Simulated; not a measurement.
## Phonon calculation of Ni3Ge

System: Ni3Ge (Pm-3m, 4 atoms in the cell).
Method: DFT LDA, scalar-relativistic, plane waves, PAW, no spin polarisation.

The structure derives from a Materials Project entry. It belongs to a series of runs on one base structure; here: zone-centre phonons at 6 GPa.

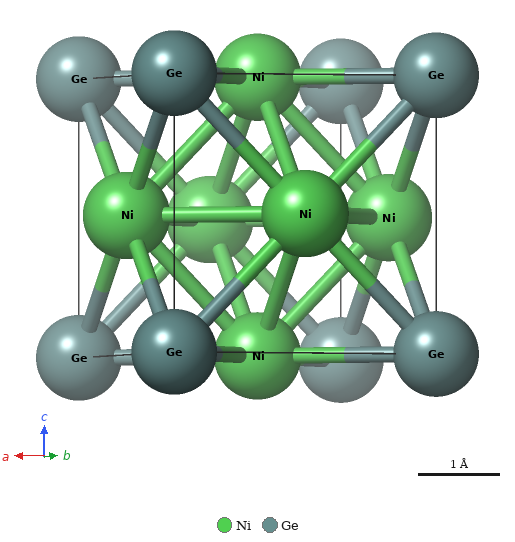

Fig. 1: The structure as given in the input (ball-and-stick view of the cell of the calculation, seen at an oblique angle). An atom can appear more than once, as a periodic image. Near neighbours in the periodic cell (some may lie outside the picture): Ni has 4 Ge at 2.45 Å and 8 Ni at 2.45 Å; Ge has 12 Ni at 2.45 Å.

Input
```yaml
crystal:
  lattice:
    - [3.462782699, 0.0, 0.0]
    - [0.0, 3.462782699, 0.0]
    - [0.0, 0.0, 3.462782699]
  atoms:
    - { symbol: Ni, position: [0.5, 0.0, 0.5] }
    - { symbol: Ni, position: [0.0, 0.5, 0.5] }
    - { symbol: Ni, position: [0.5, 0.5, 0.0] }
    - { symbol: Ge, position: [0.0, 0.0, 0.0] }
basis:
  ecutwfc: 420
kpoints:
  mp_grid: { grid: [12, 12, 12] }
hamiltonian:
  xc: lda
scf:
  occupations: { method: fermi_dirac, width: 0.15 }
output:
  eigenvalues: true
phonons:
  method: dfpt
  eigenvectors: true
```

Hardware: 2 threads of Arm Neoverse V2, 24 GiB of memory available, shared host.

Command:
```bash
dft run input.yaml --threads 2 --pin off --max-ram 6144MiB --backend cpu --events-out ev --progress --plain --runs-dir out
```

Output
```
zone centre: on kpoints.mp_grid the ground state, and the responses unless they are solved on pairs of k-points, stand on 343 of the mesh's 1728 k-points, reduced under 8 symmetry operations, with k and −k counted as one. Each operation leaves every solved displacement unchanged or reverses it
Engine: dft, aarch64-unknown-linux-gnu
Pseudopotentials: kind: paw
Pseudopotential: Ni, paw, valence charge 18, recommended cutoff 420 eV (normal), Ni.paw
Pseudopotential: Ge, paw, valence charge 14, recommended cutoff 420 eV (normal), Ge.paw
Functional definition: SPW92
  exchange = slater_x
  correlation = pw_c
Crystal: 4 atoms, lattice volume = 41.522 Å³
Basis set: ecut = 420 eV, 799 PW (Γ), exchange–correlation on 48×48×48 points (8 copies of the dense FFT grid, shifted against one another)
Bands: 41, of which v1, the nominal top of the filled ones, is band 34 counted from 1 (33 counted from 0)
Symmetry: 48 space group operations
k-points: 343 of 1728 (irreducible under 8 space group operations)
Non-local potential: Ni, projectors of the file, l = 0: 3, l = 1: 2, l = 2: 3, l = 3: 1
Non-local potential: Ge, projectors of the file, l = 0: 2, l = 1: 2, l = 2: 3, l = 3: 1
PAW form: soft (Blöchl's): semilocal exchange-correlation on the pseudo side does not see the compensation charge
PAW frozen core: Ni, regenerated for the run's functional, and the local potential with it (the file was generated under x = pbe(κ = 0.804, μ = 0.2195149727645171), c = pbe(β = 0.06672455060314922))
PAW frozen core: Ge, regenerated for the run's functional, and the local potential with it (the file was generated under x = pbe(κ = 0.804, μ = 0.2195149727645171), c = pbe(β = 0.06672455060314922))
PAW one-centre angular grid: Ni, 590 points (default); XC on 64 Gauss nodes
PAW one-centre angular grid: Ge, 590 points (default); XC on 64 Gauss nodes
Initial density: superposition of atomic densities (neutral atoms: chi_scale 0, normalization atom), corrected by the library's trained network
Initial wavefunctions: pseudopotential atomic-orbital guess
Functional: x = slater, c = lda
SCF iter   1: F=—  HF=-21537.348425 eV  |F-HF|=—  |Δ(HF+E_count)|=         —  Δρ=2.06e-2  dr2=7.56e-2  ethr=1.77e-3  ⟨swp⟩=5.3  Hψ=44695  notcnv=0  defer=47
preconditioner: auto → Kerker (q_TF=auto, 2.962 Å⁻¹)  [metal: Δε(μ)=0.073 eV  Ē_g=13.741 eV  σ=0.150 eV  W_gap=0.12  n_scr=18 (ndim 8)  ℏωp=38.2 eV  f_vac=0.000  D(μ)=1.93/eV (n_scr^D=18)]
SCF iter   2: F=—  HF=-21537.332250 eV  |F-HF|=—  |Δ(HF+E_count)|=   1.62e-2  Δρ=5.05e-3  dr2=4.01e-3  ethr=1.11e-4  ⟨swp⟩=2.1  Hψ=27059  notcnv=0  defer=113
SCF iter   3: F=—  HF=-21537.331484 eV  |F-HF|=—  |Δ(HF+E_count)|=   7.66e-4  Δρ=1.79e-3  dr2=5.49e-4  ethr=5.90e-6  ⟨swp⟩=1.7  Hψ=15820  notcnv=0  defer=116
SCF iter   4: F=—  HF=-21537.331300 eV  |F-HF|=—  |Δ(HF+E_count)|=   1.84e-4  Δρ=3.93e-4  dr2=5.85e-5  ethr=8.07e-7  ⟨swp⟩=2.4  Hψ=18654  notcnv=0  defer=116
SCF iter   5: F=—  HF=-21537.331274 eV  |F-HF|=—  |Δ(HF+E_count)|=   2.60e-5  Δρ=2.65e-4  dr2=3.04e-5  ethr=8.61e-8  ⟨swp⟩=2.0  Hψ=16799  notcnv=0  defer=116
SCF iter   6: F=—  HF=-21537.331270 eV  |F-HF|=—  |Δ(HF+E_count)|=   4.43e-6  Δρ=4.12e-5  dr2=9.76e-7  ethr=4.48e-8  ⟨swp⟩=1.4  Hψ=14356  notcnv=0  defer=116
SCF iter   7: F=—  HF=-21537.331272 eV  |F-HF|=—  |Δ(HF+E_count)|=   2.34e-6  Δρ=1.61e-5  dr2=1.32e-7  ethr=1.44e-9  ⟨swp⟩=2.0  Hψ=21119  notcnv=0  defer=116
SCF iter   8: F=—  HF=-21537.331272 eV  |F-HF|=—  |Δ(HF+E_count)|=   4.15e-8  Δρ=4.68e-6  dr2=1.23e-8  ethr=1.94e-10  ⟨swp⟩=2.0  Hψ=17143  notcnv=0  defer=116
SCF iter   9: F=—  HF=-21537.331272 eV  |F-HF|=—  |Δ(HF+E_count)|=   3.97e-9  Δρ=1.04e-6  dr2=4.00e-10  ethr=1.81e-11  ⟨swp⟩=2.1  Hψ=21987  notcnv=0  defer=116
SCF iter  10: F=—  HF=-21537.331272 eV  |F-HF|=—  |Δ(HF+E_count)|=  1.09e-10  Δρ=3.38e-7  dr2=3.12e-11  ethr=1.00e-12  ⟨swp⟩=1.9  Hψ=19570  notcnv=0  defer=116
SCF iter  11: F=-21537.331272 eV  HF=-21537.331272 eV  |F-HF|=1.09e-11  |Δ(HF+E_count)|=  1.46e-11  Δρ=1.32e-7  dr2=4.89e-12  ethr=1.00e-12  ⟨swp⟩=7.2  Hψ=66557  notcnv=0
SCF 1 converged in 11 iterations: F = -21537.331272 eV  dr2 = 4.89e-12
  greatest PAW one-centre occupation: 1.002 electrons in one spin orbital (limit 2), on the Ni atom at site 2 (counted from 0), in its partial waves of l = 1
```

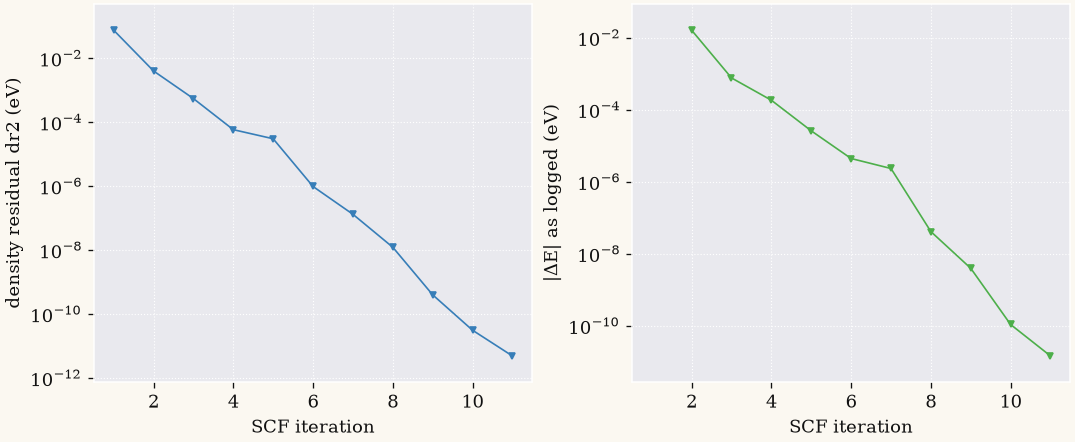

Fig. 2: Convergence of the self-consistent field: density residual dr2 and size of the energy change against the SCF iteration. The residual falls at every step.

```
DFPT response loops at Γ: preconditioner auto → Kerker (q_TF=auto, 2.962 Å⁻¹) (partly filled bands, converged f_vac=0.000); β = 1.00, the filter's whole step (`scf.mixing.beta` (0.50) is not read by the response loops under this deck's `scf.mixing.preconditioner`; to damp them name `kerker` or `kerker_dos`, under which they read `scf.mixing.beta`, and type it under 1.00, their step now; both keys bind the ground state too); Broyden in place of MSR1
SCF converged after 11 iterations
Free energy (F): -21537.331272 eV
Harris-Foulkes:  -21537.331272 eV  (|F-HF|=1.09e-11)
Internal energy: -21537.176990 eV  (E = F + TS)
E sigma→0 (E₀):  -21537.254131 eV
Entropy (-TS):   -0.154282 eV (-38.571 meV/atom)
Fermi energy:    19.769066 eV
--- Per-component energies (eV) ---
  E_band       = -766.465902
  E_kinetic    = 976.065853
  E_local      = -11844.943335  (includes V_loc(G=0)·N_el)
  E_nonlocal   = 2344.520769
  E_hartree    = 5032.361262
  E_xc         = -334.865064
  E_vxc        = -401.464029  (∫ρ·V_xc dr)
  E_paw        = -6637.294458  (= ΣΔE_a)
  E_vpaw       = -1905.368979  (= ΣTr[D̂ρ^β])
  E_aug_tail   = 0.001554  (compensation charges beyond the density's cutoff)
  E_ewald      = -11076.234259
  E_core_change = 3.210688  (= ΣΔE_core)
  E_smearing   = -0.154282  (= −TS)
  E_closure    = 0.000000  (closes the sum)
  Σ components = -21537.331272   (vs F -21537.331272, Δ=0.00e0)
--- Band table (eV; the first three rows and the last of 343) ---
  k-point 0: bands = ["-82.7485", "-82.7039", "-82.7039", "-43.6689", "-43.6689", "-43.6689", "-43.5984", "-43.5984", "-43.5984", "-43.4221", "-43.4221", "-43.4221", "-5.1077", "-5.1077", "-5.0894", "-5.0894", "-5.0894", "6.6067", "14.3877", "15.5249", "15.5249", "15.9388", "15.9388", "15.9388", "18.0731", "18.0731", "18.0731", "18.6130", "18.6130", "18.6130", "19.0344", "19.0344", "19.3668", "19.6954", "19.6954", "19.6954", "24.0648", "26.9303", "26.9303", "30.5642", "30.5642"]
  k-point 1: bands = ["-82.7478", "-82.7046", "-82.7039", "-43.6674", "-43.6674", "-43.6668", "-43.5989", "-43.5989", "-43.5986", "-43.4246", "-43.4232", "-43.4232", "-5.1073", "-5.1055", "-5.0894", "-5.0894", "-5.0893", "6.6899", "14.4044", "15.3813", "15.5833", "15.9277", "15.9277", "15.9595", "17.8271", "17.8271", "18.0482", "18.3262", "18.7837", "18.7837", "19.0343", "19.0418", "19.3295", "19.6955", "19.8529", "19.8529", "24.3120", "26.9222", "27.2166", "30.3226", "30.3925"]
  k-point 2: bands = ["-82.7458", "-82.7065", "-82.7039", "-43.6629", "-43.6629", "-43.6606", "-43.6004", "-43.6004", "-43.5990", "-43.4318", "-43.4262", "-43.4262", "-5.1061", "-5.0994", "-5.0892", "-5.0892", "-5.0890", "6.9354", "14.3102", "15.0527", "15.7522", "15.8878", "15.8878", "16.0188", "17.5153", "17.5153", "17.8859", "17.9776", "18.8255", "18.8255", "18.9574", "19.0286", "19.2240", "19.6958", "20.3838", "20.3838", "24.6721", "26.8984", "28.0669", "29.7113", "29.7113"]
  k-point 342: bands = ["-82.7185", "-82.7185", "-82.7185", "-43.6949", "-43.6949", "-43.6949", "-43.6231", "-43.5345", "-43.5345", "-43.5345", "-43.3869", "-43.3869", "-5.1053", "-5.1053", "-5.1053", "-5.0588", "-5.0588", "10.2813", "15.2263", "15.2263", "15.2263", "15.6208", "15.6208", "15.6208", "17.2729", "17.2729", "17.2729", "18.2086", "18.2086", "18.2086", "18.3958", "18.3958", "19.0187", "19.4471", "19.4471", "19.4471", "20.5430", "24.1638", "24.1638", "24.1638", "37.7025"]
--- Phonons (Γ-DFPT): 3 representative perturbations + reference, on 343 of 1728 k-points (Σ response iterations 11) ---
  k mesh reduced under 8 symmetry operations, with k and −k counted as one. Each operation leaves every solved displacement unchanged or reverses it
  ASR residual: 6.722e-4 → 0.000e0 eV/Å²; symmetrization residual: 2.633e-6 eV/Å²
  ASR residual per site (eV/Å²): 6.72e-4 6.72e-4 6.72e-4 1.64e-6
  Γ frequencies (cm⁻¹): 0.00 0.00 0.00 185.47 185.47 185.47 210.59 210.59 210.59 321.94 321.94 321.94
  non-analytic LO–TO correction: not included (Born effective charges unavailable; polar crystals: no LO–TO splitting at Γ)
```

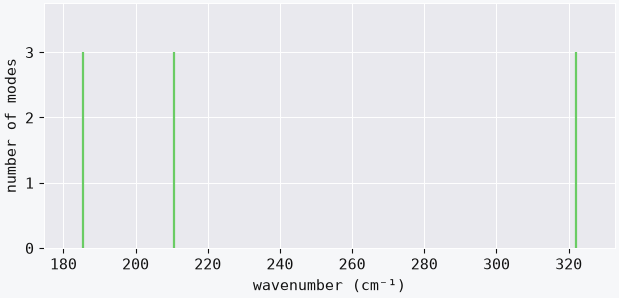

Fig. 3: Optical phonons at the zone centre (no LO–TO term); neighbouring modes closer than 3 cm⁻¹ are counted in one stick. 9 modes from 185 to 322 cm⁻¹, none imaginary.

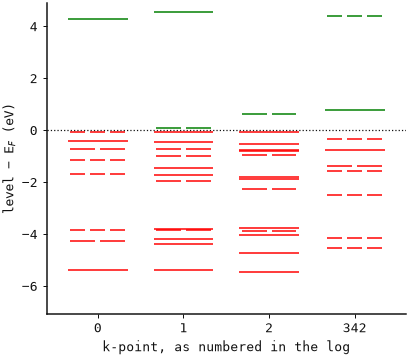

Fig. 4: Kohn–Sham levels near the Fermi level (dotted) at the few k-points that the log prints; levels within 0.02 eV of each other stand side by side. The system is metallic on the full mesh.

Results in brief

- outcome: converged
- space group (tolerance 0.01 Å): Pm-3m (221)
- electrons treated: 68
- free energy: −21537.3313 eV
- Fermi energy: 19.769 eV
- gap on the k-point mesh: none (metallic)
- wall time: 2.1 min (CPU time 4.2 min)
- peak memory: 2.1 GiB

Results are sensitive to the k-point mesh. The run has no spin polarisation, so a magnetic state may lie lower.
